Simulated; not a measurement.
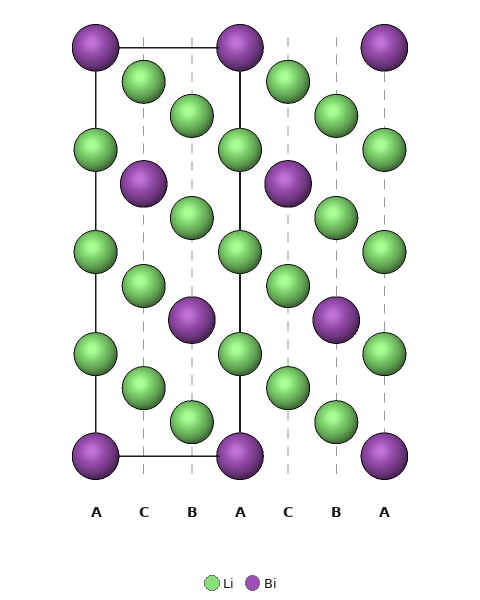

The picture looks along a close-packed row of the hexagonal mesh; [111] points upwards. The dashed lines mark the three columns A (0, 0), B (1/3, 2/3) and C (2/3, 1/3). The box is the hexagonal cell of the face-centred cubic lattice. The sequence starts with the first layer at or above the cell's origin.

The compound is Li3Bi (space group Fm-3m, No. 225), taken as the input geometry of an electronic-structure calculation (not necessarily at equilibrium).

Q: List the layers of one repeat.

A: Bi(A) – Li(B) – Li(C) – Li(A) – Bi(B) – Li(C) – Li(A) – Li(B) – Bi(C) – Li(A) – Li(B) – Li(C) (twelve layers in 11.59 Å).

Run time: the PBEsol single point behind this (16 atoms in its input) took 1.6 s of wall time on 4 threads (processor not recorded). The program was a development build.
